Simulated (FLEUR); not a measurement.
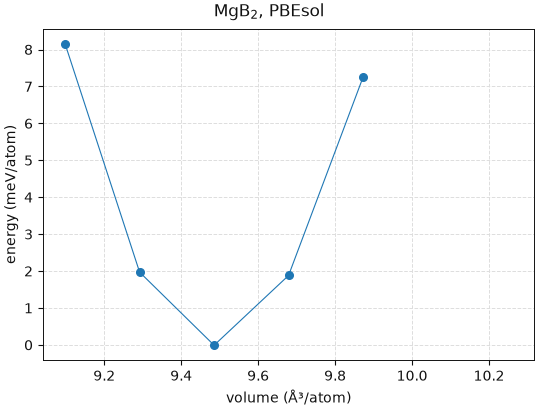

The picture above shows the energy against volume for MgB₂, space group P6/mmm (No. 191).

The given structure:
```
CELL_PARAMETERS angstrom
3.08500 0.00000 0.00000
-1.54250 2.67169 0.00000
0.00000 0.00000 3.52300
ATOMIC_POSITIONS crystal
Mg 0.00000 0.00000 0.00000
B 0.66667 0.33333 0.50000
B 0.33333 0.66667 0.50000
```

Computed with FLEUR MaX-R8.1 (later development tree): all-electron LAPW DFT, no spin polarisation; energies at scaled volumes of the given cell, shape and fractions fixed, counted from the fit's minimum, third-order Birch-Murnaghan fit. Level: PBEsol.

- k mesh: 10×10×8
- occupations: Fermi–Dirac
- smearing width: 0.05 eV
- potentials: all electron
- program settings: basis FLAPW, kmax 4.77 1/bohr

The points at volume 10.07 Å³/atom and 10.26 Å³/atom are left out of the plot. What values does the calculation give there?

| volume (Å³/atom) | energy (meV/atom) |
| --- | --- |
| 10.07 | 15.83 |
| 10.26 | 27.27 |

Keep in mind: the atomic fractions, and in a volume scan the shape, are frozen while scaling, which makes layered, chain and framework solids too stiff.
